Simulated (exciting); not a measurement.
**A series of single points on Cu**

System: Cu (1 atom in the cell).
Method: Kohn-Sham DFT of a periodic cell, PBEsol, all-electron LAPW+lo, shipped species files, no spin polarisation (exciting sodium).

The 7 runs differ only in the geometry, by an even scaling of the cell at fixed fractional positions. The structure derives from a Materials Project entry.

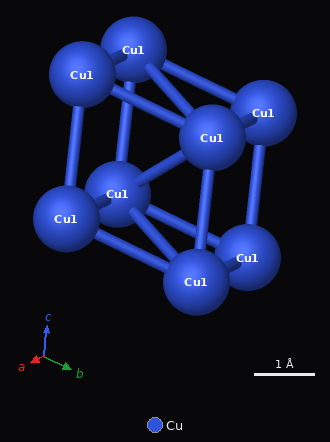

Figure 1. The structure of run 4 (ball-and-stick view of the cell of the calculation, seen slightly off an axis; atoms are numbered from 1 in the order of the input). An atom can appear more than once, as a periodic image.

### Input of run 4
```
<input>
  <title>Cu</title>
  <structure speciespath="./" tshift="false">
    <crystal scale="1">
      <basevect>-2.726484229240 2.726484229240 2.600417065678</basevect>
      <basevect>2.726484229240 -2.726484229240 2.600417065678</basevect>
      <basevect>2.726484229240 2.726484229240 -2.600417065678</basevect>
    </crystal>
    <species speciesfile="Cu.xml" rmt="2">
      <atom coord="0.000000000000 0.000000000000 0.000000000000"/>
    </species>
  </structure>
  <groundstate do="fromscratch" ngridk="13 13 13" rgkmax="9" gmaxvr="14" lmaxapw="10" lmaxmat="10" lmaxvr="8" xctype="GGA_PBE_SOL" stype="Fermi Dirac" swidth="0.00183747" nempty="12" ValenceRelativity="iora*" epsengy="1e-05" epspot="1e-05" maxscl="60" tforce="true" outputlevel="normal"/>
</input>
```

Command:
```bash
OMP_NUM_THREADS=1 exciting_smp
```

Run 6 has the same physical settings and fractional positions; its lattice vectors (Å) are:
```
  -1.461780    1.461780    1.394190
   1.461780   -1.461780    1.394190
   1.461780    1.461780   -1.394190
```

### Results, with one run withheld

```tsv
run	volume per atom (Å³)	free energy per atom, from the lowest run given (meV)
1	10.771	17.79
2	11.000	6.51
3	11.229	0.43
4	11.458	0.00
5	11.687	4.08
6	11.916	?
7	12.146	23.71
```

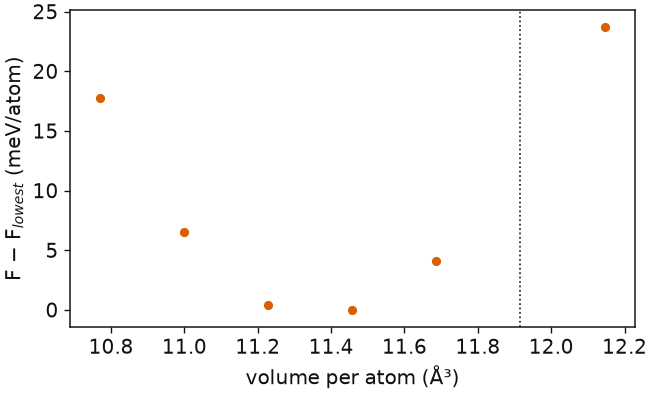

Figure 2. Free energy per atom of the runs given; the dotted line marks run 6.

Estimate the energy of run 6 from the others.

A cubic polynomial in V^(−2/3) (the Birch–Murnaghan form), fitted to the 6 runs given, misses them by at most 0.18 meV per atom. With x = V^(−2/3) − 0.19780 Å⁻², it reads F = −0.32686 + 21.258 x + 3.385e+05 x² + 7.8331e+05 x³ (meV per atom). At run 6 it gives 12.04 meV per atom, and the run itself gives 12.31. The fit has its minimum at 11.370 Å³ per atom, where V d²F/dV² gives 166 GPa. Cell shape and fractional positions are held, so this is the stiffness under even scaling; the relaxed bulk modulus wasn't computed.

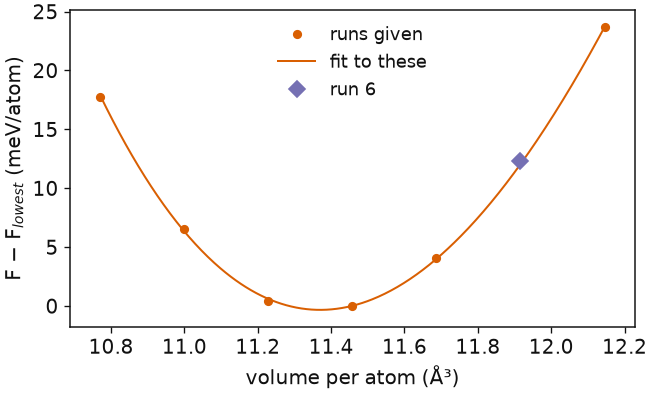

Figure 3. The fit and the withheld run.

### Some lines of the output (run 6)
```
[...]
 Absolute change in total energy   (target) :  0.230511E-04  ( 0.100000E-04)
 Total energy                               :     -1653.69277461
 Fermi energy                               :         0.28461692
 DOS at Fermi energy (states/Ha/cell)       :         9.70125968
 Absolute change in total energy   (target) :  0.481989E-04  ( 0.100000E-04)
 Total energy                               :     -1653.69277261
 Fermi energy                               :         0.28461693
 DOS at Fermi energy (states/Ha/cell)       :         9.70125941
 Absolute change in total energy   (target) :  0.199676E-05  ( 0.100000E-04)
 Total energy                               :     -1653.69277292
 DOS at Fermi energy (states/Ha/cell)       :         9.70125957
 Absolute change in total energy   (target) :  0.309732E-06  ( 0.100000E-04)
 Total energy                               :     -1653.69277295
 DOS at Fermi energy (states/Ha/cell)       :         9.70125958
```

Wall-clock times: PBEsol single point, 55 s; PBEsol equation of state (6 runs), 51 to 58 s each. They ran on one thread of Arm Neoverse V1. Each time covers all that its run computed. The hosts were shared with other jobs.
